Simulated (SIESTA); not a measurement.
## Energy of Mo along an even scaling of the cell

System: Mo (Im-3m, 1 atom in the cell).
Method: Kohn-Sham DFT of a periodic cell, PBE, PseudoDojo 0.4 standard, converted to PSML, no spin polarisation (SIESTA 5.4.2).

The 7 runs differ only in the geometry, by an even scaling of the cell at fixed fractional positions. The structure derives from a Materials Project entry.

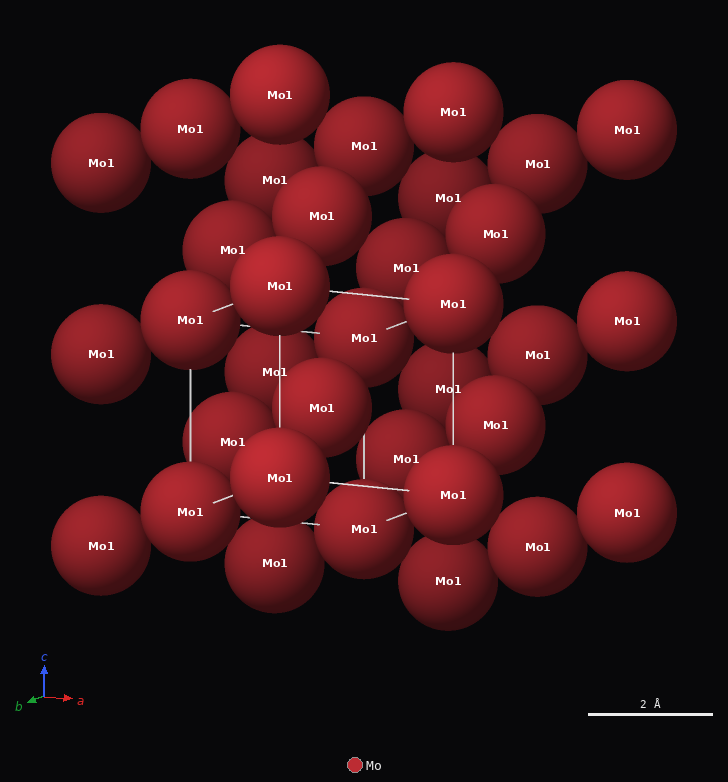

Figure 1. The structure of run 4 (spheres-only view of the cell 2 times as large as that of the calculation, set on its symmetry axes, repeated 2 × 2 × 2, seen at an oblique angle; atoms are numbered from 1 in the order of the input).

**Input file of run 4**
```
SystemName                      Mo
SystemLabel                     Mo
NumberOfSpecies                 1
NumberOfAtoms                   1
%block ChemicalSpeciesLabel
  1  42 Mo
%endblock ChemicalSpeciesLabel
%include structure.fdf

%block kgrid.MonkhorstPack
   12   0   0  0.0
    0  12   0  0.0
    0   0  12  0.0
%endblock kgrid.MonkhorstPack
XC.Functional                   GGA
XC.Authors                      PBE
PAO.BasisSize                   DZP
PAO.EnergyShift                 0.003 Ry
Mesh.Cutoff                     800 Ry
OccupationFunction              FD
ElectronicTemperature           0.05 eV
MaxSCFIterations                120
SCF.MustConverge                false
SCF.Mixer.Method                Pulay
SCF.Mixer.Weight                0.25
SCF.Mixer.History               8
SCF.DM.Tolerance                5.0e-05
SCF.H.Tolerance                 1.0e-03 eV
WriteForces                     true
Charge.Mulliken                 end
Charge.Hirshfeld                end
Charge.Voronoi                  end
SaveRho                         true
SaveElectrostaticPotential      true
%block PAO.Basis
  Mo 5
  n=4 0 2
    3.234 0.000
  n=5 0 2
    8.986 0.000
  n=4 1 2
    3.729 0.000
  n=5 1 1
    8.986
  n=4 2 2
    6.762 0.000
%endblock PAO.Basis
```

**File structure.fdf of run 4**
```
LatticeConstant                 1.0 Ang
%block LatticeVectors
    -1.5838089719     1.5838089719     1.5838089719
     1.5838089719    -1.5838089719     1.5838089719
     1.5838089719     1.5838089719    -1.5838089719
%endblock LatticeVectors
AtomicCoordinatesFormat         Fractional
%block AtomicCoordinatesAndAtomicSpecies
     0.0000000000     0.0000000000     0.0000000000  1  Mo
%endblock AtomicCoordinatesAndAtomicSpecies
```

Command:
```bash
siesta < Mo.fdf > Mo.out 2>&1
```

Lattice vectors (Å) and fractional positions of run 4:
```
  -1.583809    1.583809    1.583809
   1.583809   -1.583809    1.583809
   1.583809    1.583809   -1.583809
Mo  0.000000  0.000000  0.000000
```

Run 2 has the same physical settings and fractional positions; its lattice vectors (Å) are:
```
  -1.562404    1.562404    1.562404
   1.562404   -1.562404    1.562404
   1.562404    1.562404   -1.562404
```

**Results, with one run withheld**

```tsv
run	volume per atom (Å³)	free energy per atom, from the lowest run given (meV)	pressure (GPa)
1	14.938	59.73	19.96
2	15.256	?	?
3	15.574	7.62	6.84
4	15.892	0.00	0.99
5	16.209	3.11	−4.07
6	16.527	15.91	−8.70
7	16.845	37.24	−12.78
```

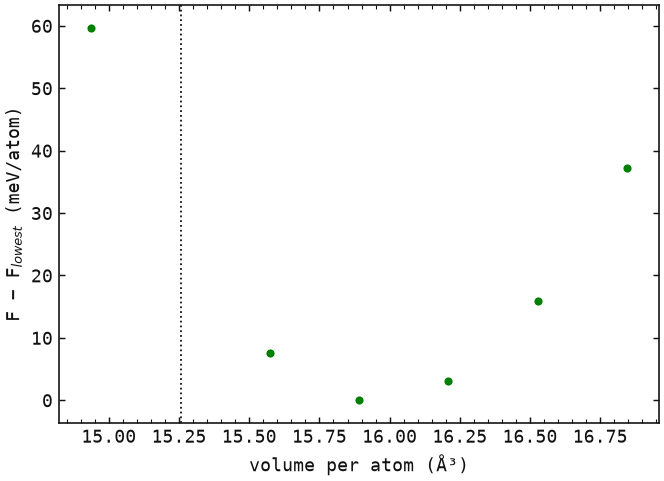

Figure 2. Free energy per atom of the runs given; the dotted line marks run 2.

Estimate the energy of run 2 from the others.

A cubic polynomial in V^(−2/3) (the Birch–Murnaghan form), fitted to the 6 runs given, misses them by at most 0.05 meV per atom. With x = V^(−2/3) − 0.15764 Å⁻², it reads F = −0.13499 − 380.09 x + 1.1901e+06 x² + 1.1331e+06 x³ (meV per atom). At run 2 it gives 27.05 meV per atom, and the run itself gives 27.13. The slope of the fit gives a pressure −dF/dV of 13.02 GPa there, and the run prints 13.02 GPa. The fit has its minimum at 15.953 Å³ per atom, where V d²F/dV² gives 265 GPa: the bulk modulus at this level, since symmetry fixes the shape and the positions.

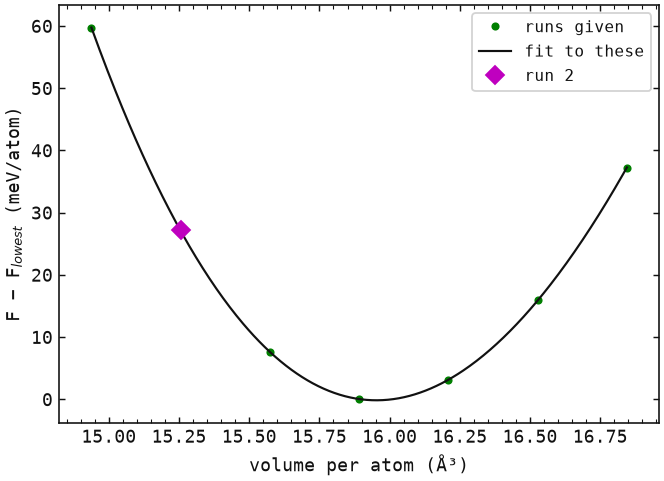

Figure 3. The fit and the withheld run.

**Some lines of the output (run 2)**
```
[...]
outcell: Cell volume (Ang**3)        :     15.2560
stepf: Fermi-Dirac step function
siesta: Etot    =     -1911.360112
siesta: FreeEng =     -1911.364215
        iscf     Eharris(eV)        E_KS(eV)     FreeEng(eV)     dDmax    Ef(eV) dHmax(eV)
siesta: E_KS(eV) =            -1912.0415
siesta: E_KS - E_eggbox =     -1912.0415
siesta: Etot    =     -1912.041467
siesta: FreeEng =     -1912.043573
siesta:         Fermi =      -5.312461
siesta: Cell volume =         15.255963 Ang**3
    Orbital volume contribution        =           1.701287 eV
```

Notes: Points of doubt noted for this run: mulliken charges of long orbitals. With a small basis of atomic orbitals these values can differ much from converged plane-wave results.

Timing: 7 timed runs behind this (PBE single point) took 2.6 to 3.7 min of wall time each (median 3 min), on one thread of Intel Xeon at 2.5 GHz (Skylake/Cascade Lake). The hosts were shared, so the times are rough.
